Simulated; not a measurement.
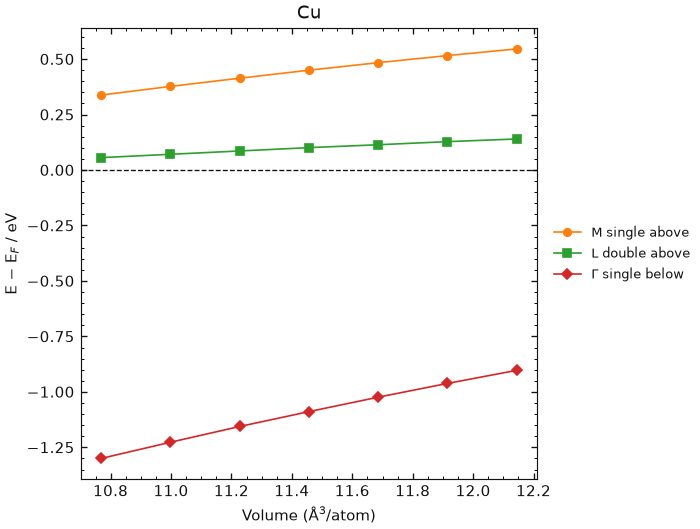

Levels at named k points against volume, from the Fermi level of each run. Each is named by its point, its degeneracy (spin aside) and its side of the Fermi level at the middle volume, where it is the nearest level on that side.

System: Cu, space group P6_3/mmc, 4 atoms in the cell. The cell is scaled at fixed shape and fractional positions; at the middle volume, a = 2.531 Å, c = 8.262 Å (hexagonal axes). r2SCAN, all-electron LAPW, no spin polarisation, no spin-orbit coupling, 12×12×4 k mesh, Fermi-Dirac smearing of 0.05 eV.

### How does each level move against the Fermi level from 10.77 Å³/atom to 12.14 Å³/atom?

M single above goes from +0.34 to +0.55 eV, L double above goes from +0.06 to +0.14 eV and Γ single below goes from −1.30 to −0.90 eV.

```csv
volume,M single above (eV),L double above (eV),Γ single below (eV)
10.77 Å³/atom,0.34,0.06,−1.30
11.00 Å³/atom,0.38,0.07,−1.23
11.23 Å³/atom,0.41,0.09,−1.16
11.46 Å³/atom,0.45,0.10,−1.09
11.69 Å³/atom,0.48,0.11,−1.02
11.91 Å³/atom,0.52,0.13,−0.96
12.14 Å³/atom,0.55,0.14,−0.90
```

This isn't the form of Cu at room conditions, which is fcc. The Fermi level is that of this mesh and smearing. The pressure runs from 11 to −8 GPa along the series.

Timing: 7 timed runs behind this (r2SCAN single point; inputs of 4 atoms) took 25 to 28 s of wall time each (median 26 s), on 2 threads of Arm Neoverse V1. Launch command: `dft run input.yaml --threads 2 --pin off --max-ram 8192MiB --backend cpu --events-out ev --progress --plain --runs-dir out`. The hosts were shared, so the times are rough. The program was a development build.
